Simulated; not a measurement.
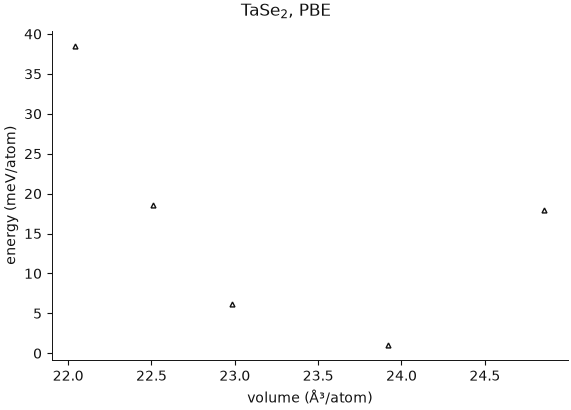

The plot gives the computed energy against volume for TaSe₂, space group R3m (No. 160).

Cell as given: a = 7.031 Å, b = 7.031 Å, c = 7.031 Å, α = 28.59°, β = 28.59°, γ = 28.59°; 3 atoms.

Computed with an electronic-structure code: all-electron LAPW DFT, no spin polarisation; energies at scaled volumes of the given cell, shape and fractions fixed, counted from the fit's minimum, third-order Birch-Murnaghan fit. Level: PBE.

- k mesh: 9×9×9
- occupations: Fermi–Dirac
- smearing width: 0.05 eV
- potentials: all electron LAPW, scalar relativistic
- program settings: basis error eV/atom 0.001

The points at volume 23.45 Å³/atom and 24.39 Å³/atom are left out of the plot. What values does the calculation give there?

```json
{"volume (Å³/atom)": "23.45", "energy (meV/atom)": "0.50"}
{"volume (Å³/atom)": "24.39", "energy (meV/atom)": "7.00"}
```

Limits of the calculation: the atomic fractions, and in a volume scan the shape, are frozen while scaling, which makes layered, chain and framework solids too stiff.

The PBE equation of state behind this (3 atoms in its input) took 4.7 min (wall time) on 2 threads of Intel Xeon 6975P-C (Granite Rapids). The host was shared, so the time is rough. The program was a development build.
